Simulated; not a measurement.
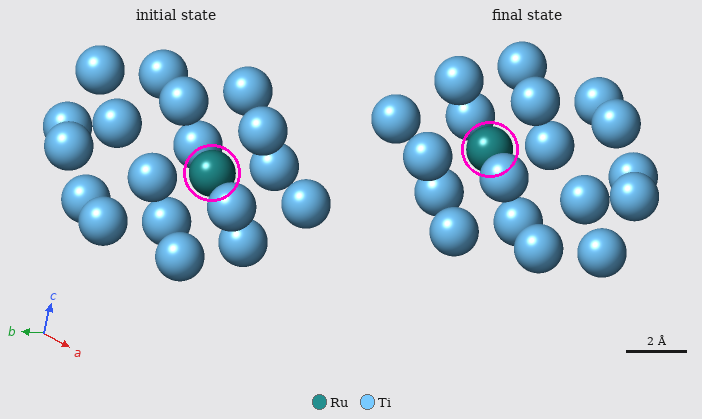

The two relaxed end points of a path for a defect cell of composition Ti14Ru (15 atoms in the cell). The picture is a spheres-only view of the atoms within 4.3 Å of the middle of the path, seen from a free direction. The moving atom is ringed, with any periodic copies.

Method: DFT PBE, scalar-relativistic, plane waves, PAW.

The input:
```yaml
crystal:
  lattice:
    - [-4.1120350454, 4.1120350454, -4.1120350454]
    - [-4.1120350454, -4.1120350454, 4.1120350454]
    - [4.1120350454, 4.1120350454, 4.1120350454]
  atoms:
    - { symbol: Ru, position: [-0.0099718246, 0.0099718246, 0.0] }
    - { symbol: Ti, position: [0.7500504162, 0.0020869517, 0.2500323675] }
    - { symbol: Ti, position: [0.5376932704, 0.4623067296, 0.0] }
    - { symbol: Ti, position: [0.4411028519, 0.206966813, 0.2487598749] }
    - { symbol: Ti, position: [0.5024073423, 0.0168138337, 0.519221176] }
    - { symbol: Ti, position: [0.2828473337, 0.7171526663, 0.0] }
    - { symbol: Ti, position: [0.2479454157, 0.4999819512, 0.2500323675] }
    - { symbol: Ti, position: [0.2656350039, 0.2759962988, 0.5416313027] }
    - { symbol: Ti, position: [0.192342977, -0.041793062, 0.7512401251] }
    - { symbol: Ti, position: [0.041793062, 0.807657023, 0.2487598749] }
    - { symbol: Ti, position: [-0.0168138337, 0.4975926577, 0.480778824] }
    - { symbol: Ti, position: [-0.0020869517, 0.2499495838, 0.7499676325] }
    - { symbol: Ti, position: [0.7240037012, 0.7343649961, 0.4583686973] }
    - { symbol: Ti, position: [0.793033187, 0.5588971481, 0.7512401251] }
    - { symbol: Ti, position: [0.5000180488, 0.7520545843, 0.7499676325] }
basis:
  ecutwfc: 420
  xc_grid: 2
kpoints:
  mp_grid: { grid: [4, 4, 4], shift: [0.5, 0.5, 0.5] }
hamiltonian:
  xc: pbe
scf:
  occupations: { method: gaussian, width: 0.1 }
output:
  forces: true
neb:
  images: 5
  f_tol: 0.05
  max_iterations: 70
  order_check: false
  final_atoms:
    - { symbol: Ru, position: [-0.2400285074, 0.2400285074, 0.0] }
    - { symbol: Ti, position: [0.7520877449, 5.08156e-05, 0.2500322725] }
    - { symbol: Ti, position: [0.4671525168, 0.5328474832, 0.0] }
    - { symbol: Ti, position: [0.5576571577, 0.2917933203, 0.248759942] }
    - { symbol: Ti, position: [0.4843654243, -0.0259964604, 0.4583689639] }
    - { symbol: Ti, position: [0.2123074173, 0.7876925827, 0.0] }
    - { symbol: Ti, position: [0.2499814569, 0.4979445276, 0.2500322725] }
    - { symbol: Ti, position: [0.2475922419, 0.2331870866, 0.4807793285] }
    - { symbol: Ti, position: [0.3088972158, 0.0430333783, 0.751240058] }
    - { symbol: Ti, position: [-0.0430333783, 0.6911027842, 0.248759942] }
    - { symbol: Ti, position: [0.0259964604, 0.5156345757, 0.5416310361] }
    - { symbol: Ti, position: [-5.08156e-05, 0.2479122551, 0.7499677275] }
    - { symbol: Ti, position: [0.7668129134, 0.7524077581, 0.5192206715] }
    - { symbol: Ti, position: [0.7082066797, 0.4423428423, 0.751240058] }
    - { symbol: Ti, position: [0.5020554724, 0.7500185431, 0.7499677275] }
```

Launched with:
```bash
dft run input.yaml --threads 4 --pin off --max-ram 10240MiB --backend cpu --events-out ev --progress --plain --runs-dir out
```

**What barrier does the band find between them, and by what path?**

The two ends have the same energy, and the highest point, image 3, lies 0.75 eV above the start. The Ru atom travels furthest, 2.68 Å from end to end, along [−1 1 0], on a straight line. At the highest image its nearest neighbour (Ti) is 2.56 Å away, against 2.64 Å at the start, and the surrounding atoms stand up to 0.11 Å off the mean of their end positions. The band is converged.

Energies of the converged images:

```
image  path (Å)  E (eV)
    0      0.00   0.000
    1      0.65   0.209
    2      1.31   0.623
    3      1.97   0.746
    4      2.63   0.623
    5      3.29   0.209
    6      3.94   0.000
```

The geometry at the top of the path:

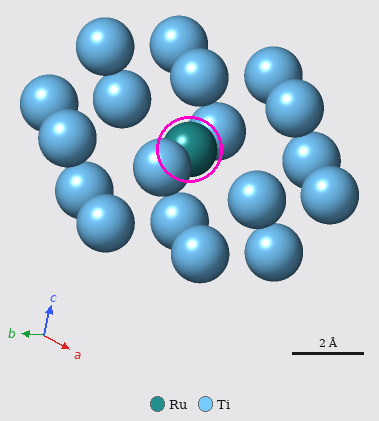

Limits of the set-up: the periodic images lie only 7.1 Å apart, so the values are limited by the cell's size.

The run took 18 min on 4 threads of AMD EPYC 7R43 64-Core Processor (Zen 3) (shared host), peak memory 4.2 GiB.
